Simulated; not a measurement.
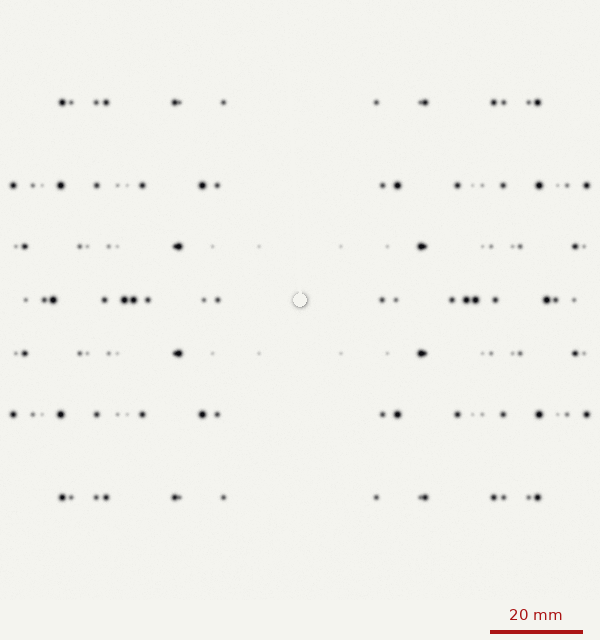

Simulated X-ray rotation photograph: Cu Kα radiation (λ = 1.5418 Å), cylindrical film of radius 57.3 mm unrolled, rotation axis vertical and normal to the beam, kinematic intensities without Lorentz or polarisation factors, the film spanning ±63° about the beam; spots down to d = 1.43 Å.

Measure the layer lines and find the identity period along the axis.

Answer. The first layer line lies 11.8 mm from the equator, so tan ν = 0.205, sin ν = 0.201 and the period is λ/sin ν = 7.67 Å. Further lines follow at 25.2, 43.4 mm.

The crystal is Ba2Bi3, space group Immm (No. 71), a = 4.67 Å, b = 7.67 Å, c = 9.83 Å. Structure: the geometry relaxed (final pressure about 5 GPa) with DFT, PAW plane waves, r2scan.

About which axis was it rotated?

Answer. About [010], whose length in the conventional cell is 7.666 Å.

The run behind this (5 atoms in its input) took 2.9 min of wall time on 2 threads of Arm Neoverse V1, with a peak memory of 1.1 GiB. The host was shared with other jobs. The program was a development build.
